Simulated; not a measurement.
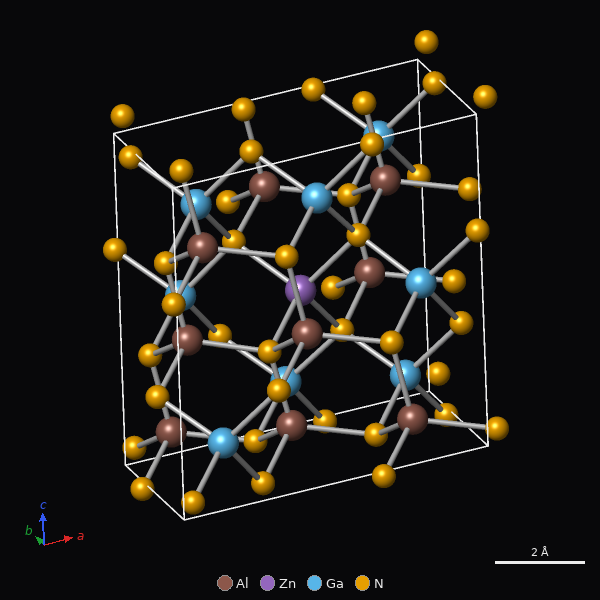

An orthographic ball-and-stick view of the structure, slightly off an axis. The box is the supercell; atoms on or close to its faces, edges and corners are drawn wherever they repeat. The host is AlGaN₂, in a cell of 36 sites, and the cell carries a charge of -1.

**Where does the cell differ from the host, and how?**

Zinc on a gallium site (a substitutional impurity). It is bonded to four N in a tetrahedral arrangement at about 2.0 Å.

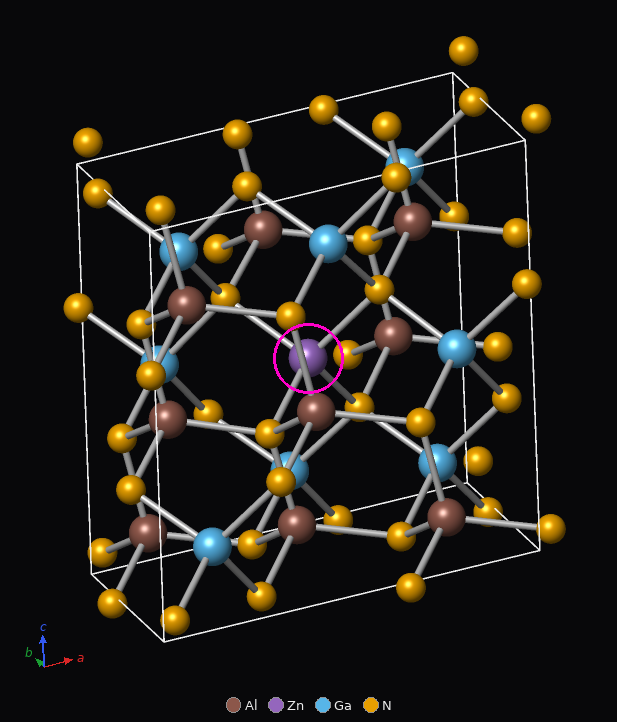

The same cell with a ring at the defect's site.

The atoms were relaxed in the host's cell with DFT PBE, scalar-relativistic, plane waves, PAW.

Time and hardware: the PBE relaxation behind this needed 29 s of wall time on 4 threads of Intel Xeon 6975P-C (Granite Rapids). Shared machine; development build.
